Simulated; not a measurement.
**Ni$_{3}$Si: single-point calculation (part 1 of 2)**

The run: single-point calculation of Ni$_{3}$Si (4 atoms in the cell). Method and program: DFT, PBE, plane waves, PAW, spin-polarised.

The structure derives from an entry of the Crystallography Open Database. Some settings of this run were made unusual or wrong on purpose. Figures and captions count atoms from 1; the log counts them from 0 in places.

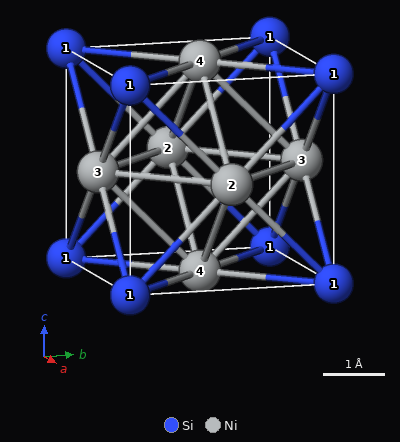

The structure as given in the input (ball-and-stick view of the cell of the calculation, seen slightly off an axis; atoms are numbered from 1 in the order of the input).

Input file
```yaml
crystal:
  lattice:
    - [3.542, 0.0, 0.0]
    - [0.0, 3.542, 0.0]
    - [0.0, 0.0, 3.542]
  atoms:
    - { symbol: Si, position: [0.0, 0.0, 0.0] }
    - { symbol: Ni, position: [0.0, 0.5, 0.5], spin: 1.5 }
    - { symbol: Ni, position: [0.5, 0.0, 0.5], spin: 1.5 }
    - { symbol: Ni, position: [0.5, 0.5, 0.0], spin: 1.5 }
magnetization:
  spin_polarized: true
kpoints:
  mp_grid: { grid: [7, 7, 7] }
scf:
  occupations: { method: fermi_dirac, width: 0.05 }
  lower_state_search: "off"
  convergence: { dr2_threshold: 1.0e-20 }
  max_iter: 75
hamiltonian:
  xc: pbe
  pseudopotentials: { kind: paw }
output:
  forces: true
  stress: true
  eigenvalues: true
  populations: true
```

Hardware: 2 threads of Arm Neoverse V2, 112 GiB of memory available, shared host.

Launched with:
```bash
dft run input.yaml --threads 2 --pin off --max-ram 6144MiB --backend cpu --events-out ev --progress --plain --runs-dir out
```

The program's output
```
Engine: dft, aarch64-unknown-linux-gnu
Pseudopotentials: kind: paw
Pseudopotential: Si, paw, valence charge 4, recommended cutoff 420 eV (normal), Si.paw
Pseudopotential: Ni, paw, valence charge 18, recommended cutoff 420 eV (normal), Ni.paw
Functional definition: PBE
  parameter kappa = 0.804
  parameter beta = 0.06672455060314922
  exchange = pbe_x(kappa = kappa, mu = beta*pi^2/3)
  correlation = pbe_c(beta = beta)
Crystal: 4 atoms, lattice volume = 44.437 Å³
Basis set: ecut = 420 eV, 895 PW (Γ), exchange–correlation on 48×48×48 points (8 copies of the dense FFT grid, shifted against one another)
Bands: 38, of which v1, the nominal top of the filled ones, is band 29 counted from 1 (28 counted from 0)
Symmetry: 48 space group operations
Space group: Pm-3m (ITA 221), of the structure as read, at distance tolerance 3.5e-5 Å
Magnetic group: BNS 221.92 (UNI 1594), of the structure as read, at distance tolerance 3.5e-5 Å
k-points: 20 of 343
Non-local potential: Si, projectors of the file, l = 0: 2, l = 1: 2, l = 2: 2
Non-local potential: Ni, projectors of the file, l = 0: 3, l = 1: 2, l = 2: 3, l = 3: 1
PAW form: soft (Blöchl's): semilocal exchange-correlation on the pseudo side does not see the compensation charge
PAW one-centre angular grid: Si, 110 points (default); XC on 64 Gauss nodes
PAW one-centre angular grid: Ni, 590 points (default); XC on 64 Gauss nodes
Initial density: superposition of atomic densities (chi_scale 0.1, normalization cell)
Starting moments: Σ|m| = 4.5 μB on 3 of 4 sites
Initial wavefunctions: pseudopotential atomic-orbital guess
Functional: x = pbe(κ = 0.804, μ = 0.2195149727645171), c = pbe(β = 0.06672455060314922)
```

Of two timed runs behind this (inputs of 4 atoms), the shorter needed 4.5 s of wall time and the longer 6 s, on 2 threads of Arm Neoverse V2. The machines were shared, so the times are rough. The program was a development build.
